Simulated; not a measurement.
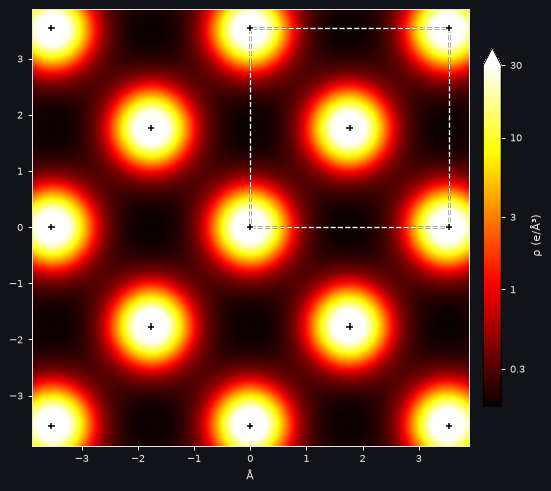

The valence charge density (pseudo) on a plane through atoms (crosses mark nuclei in the plane).

These are results of an electronic-structure code, DFT, r2SCAN, PAW, plane waves, scalar-relativistic, not measurements.

Candidates:
A. Ni, a = 3.54 Å, b = 3.54 Å, c = 3.54 Å, α = 90.00°, β = 90.00°, γ = 90.00°. Space group Fm-3m; computed pressure about −12 GPa in this cell; computed without spin polarisation.
B. MnSe, a = 5.82 Å, b = 5.82 Å, c = 5.82 Å, α = 90.00°, β = 90.00°, γ = 90.00°. Space group F-43m; computed pressure about 3 GPa in this cell; spin-polarised.

**Which candidate gave the map?**

Candidate A: Ni on the (010) plane of the conventional cell, which holds Ni. Ni–Ni (2.50 Å): ρ is about 0.31 e/Å³ halfway.

Of two timed runs behind this (inputs of 2 atoms), the shorter took 11 s of wall time and the longer 17 s, on 2 threads of Arm Neoverse V2. The hosts were shared with other jobs. The program was a development build.
